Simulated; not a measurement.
A structure file:

```
Mg Mn Ge
1.0
     3.97000    0.00000    0.00000
     0.00000    3.97000    0.00000
     0.00000    0.00000    6.55200
Mg Mn Ge
2 2 2
Direct
  0.00000 0.50000 0.66230
  0.50000 0.00000 0.33770
  0.50000 0.50000 0.00000
  0.00000 0.00000 0.00000
  0.00000 0.50000 0.24830
  0.50000 0.00000 0.75170
```

Question: What does this file describe?

Answer: The formula is MgMnGe. Its lattice is primitive tetragonal, its space group P4/nmm (No. 129). The structure is of the kind named PbFCl type. In the cell are 2 Mg, 2 Mn, 2 Ge, which makes 2 formula units. The coordination shell of Mg holds five Ge at 2.71 to 2.87 Å. Mn is coordinated by four Ge in a distorted tetrahedral arrangement at 2.57 Å. Each Ge has five Mg and four Mn (2.71 to 2.87 Å to Mg, 2.57 Å to Mn). Not all metal-metal contacts are counted. The bonds build a three-dimensional framework.

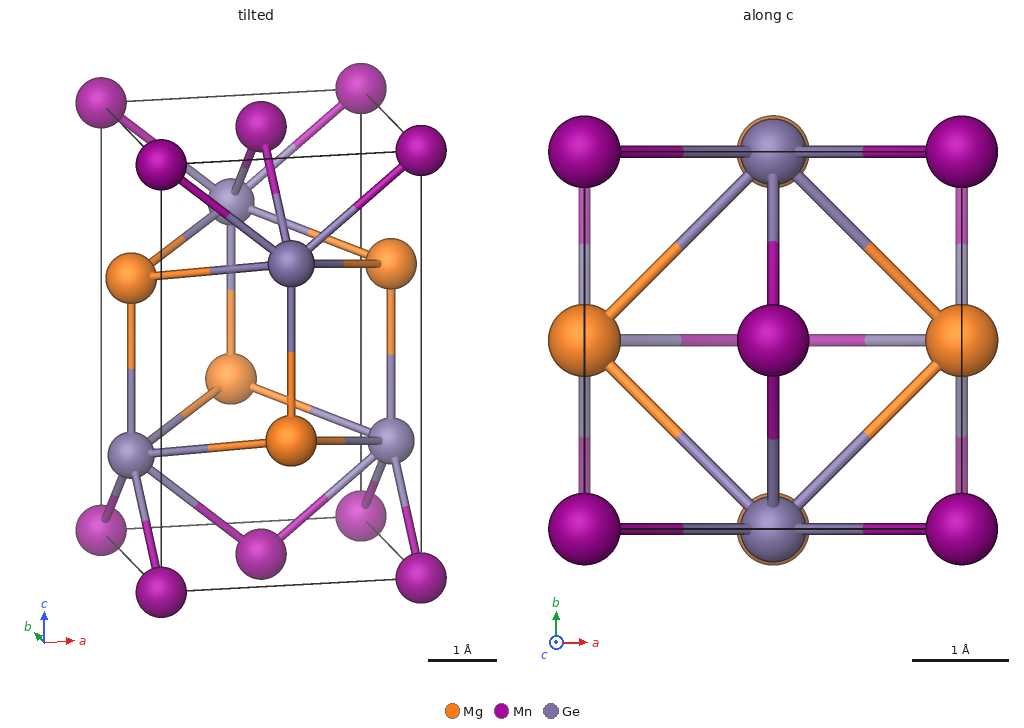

View slightly off an axis and along the c axis, drawn as a ball-and-stick model. The outline marks the conventional unit cell.

Provenance: a structure as deposited in the Crystallography Open Database. Earlier steps of the study may have refined or changed the cell and positions. It was run through an electronic-structure code as a DFT input.

At this level of theory the cell isn't at rest (stretched, at -4 GPa and force components up to 0.8 eV/Å), so its distances can differ from those at equilibrium, the more so the softer the solid.

Timing: the PBE single point behind this (6 atoms in its input) took 91 s of wall time on one thread of Arm Neoverse V2, with a peak memory of 0.82 GiB. Command: `dft run input.yaml --threads 1 --pin off --max-ram 2560MiB --backend cpu --events-out ev --progress --plain --runs-dir out`. The host was shared, and the program was a development build.
